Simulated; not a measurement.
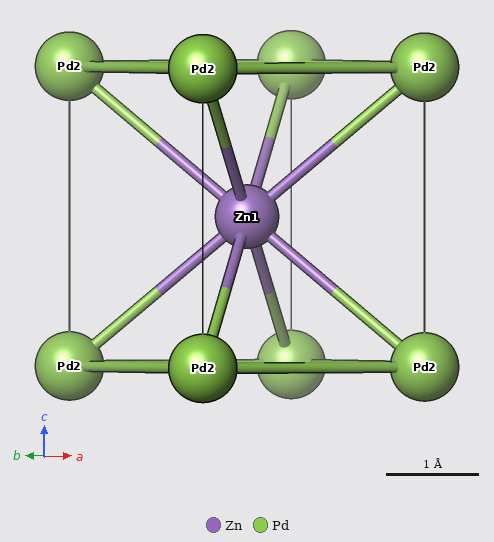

*The structure as given in the input (ball-and-stick view of the cell of the calculation, seen at an oblique angle; atoms are numbered from 1 in the order of the input).*

Near neighbours in the crystal (not all of them lie inside the picture): Zn has 8 Pd at 2.59 Å and 4 Zn at 2.84 Å; Pd has 4 Pd at 2.84 Å and 8 Zn at 2.59 Å.

Run report: ZnPd, single-point calculation

System: ZnPd (P4/mmm, 2 atoms in the cell).
Method: DFT PBE+rVV10, scalar-relativistic, plane waves, PAW.

The structure derives from a Materials Project entry. It belongs to a series of runs on one base structure; here: input drawn at random.

Input file
```yaml
crystal:
  lattice:
    - [2.8360642932, 0.0, 0.0]
    - [0.0, 2.8360642932, 0.0]
    - [0.0, 0.0, 3.2854027174]
  atoms:
    - { symbol: Zn, position: [0.5, 0.5, 0.5] }
    - { symbol: Pd, position: [0.0, 0.0, 0.0] }
basis:
  ecutwfc: 420
kpoints:
  mp_grid: { grid: [6, 6, 4] }
hamiltonian:
  xc: pbe
  dispersion: rvv10
scf:
  occupations: { method: gaussian, width: 0.1 }
  max_iter: 67
output:
  forces: true
  stress: true
  eigenvalues: true
```

Run on 1 CPU thread, shared host.

Launched with:
```bash
dft run input.yaml --threads 1 --pin off --max-ram 1331MiB --backend cpu --events-out ev --progress --plain --runs-dir out
```

What the program printed
```
Error: inconsistent input (hamiltonian.dispersion, hamiltonian.xc): `dispersion: rvv10` has no transferable b for PBE exchange — Sabatini et al. (2013) fitted b=6.3 to rPW86, and the PBE refits of Peng & Perdew (2017) are task-dependent (b=6.6 S22 / b=10.0 layered). Use `xc: {exchange: rpw86, correlation: pbe}` for the original rVV10 or `xc: r2scan` for the r²SCAN+rVV10 pairing
```

Outcome

```tsv
quantity	value
outcome	refused by the program
space group (tolerance 0.01 Å)	P4/mmm (123)
```

The program refused the input: “inconsistent input (hamiltonian.dispersion, hamiltonian.xc): `dispersion: rvv10` has no transferable b for PBE exchange — Sabatini et al. (2013) fitted b=6.3 to rPW86, and the PBE refits of Peng & Perdew (2017) are task-dependent (b=6.6 S22 / b=10.0 layered) …”

The PBE+rVV10 single point behind this (2 atoms in its input) lasted 0.03 s of wall time on one thread (processor not recorded). The program was a development build.
